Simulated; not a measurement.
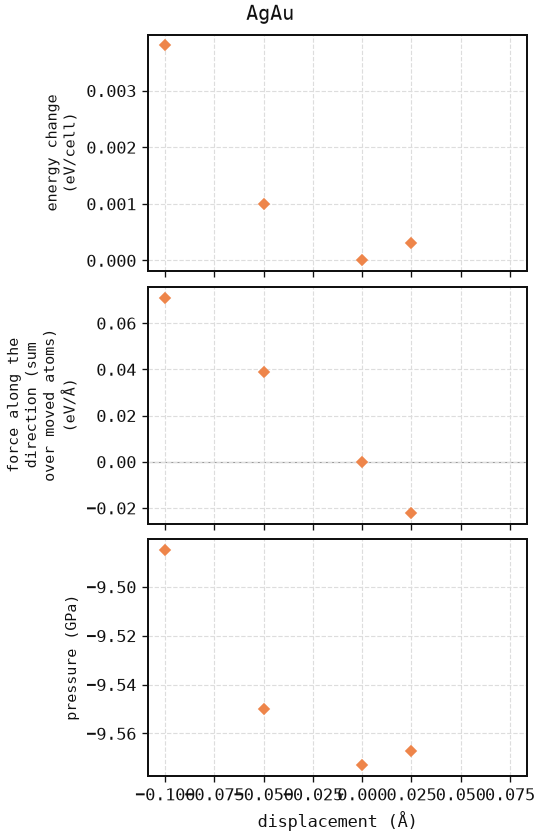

Plotted: energy change, force along the direction (sum over moved atoms) and pressure against displacement for AgAu, space group P-6m2 (No. 187).

Structure:
```
CELL_PARAMETERS angstrom
2.93517 0.00000 0.00000
-1.46758 2.54193 0.00000
0.00000 0.00000 4.69691
ATOMIC_POSITIONS crystal
Ag 0.00000 0.00000 0.50000
Au 0.66667 0.33333 0.00000
```

Calculation: all atoms of one element of a crystal moved along a line, all else fixed, by plane-wave density functional theory with PAW datasets, free energies less that of the undisturbed cell, pressure positive in compression; scalar-relativistic. Level: LDA, no spin polarisation.

| setting | value |
| --- | --- |
| wave cutoff | 420 eV |
| k mesh | 18×18×10 |
| occupations | Gaussian |
| smearing width | 0.15 eV |
| k shift | (0, 0, 0) (mesh steps) |
| start | as given |
| moved element | Au |
| direction | (0, 1, 0) (Cartesian unit vector) |

The point at displacement 0.075 Å is left out of the plot. What does the calculation give there?

```csv
displacement (Å),energy change (eV/cell),force along the direction (sum over moved atoms) (eV/Å),pressure (GPa)
0.075,0.0026,-0.0721,-9.516
```

Note: reference crystal is not relaxed.

Time and hardware: 5 of the runs behind this (LDA single point; inputs of 2 atoms) needed 15 to 39 s of wall time each (median 38 s), on one thread (processor not recorded). Launch command: `dft run input.yaml --threads 1 --pin off --max-ram 1228MiB --backend cpu --events-out ev --progress --plain --runs-dir out`. The program was a development build.
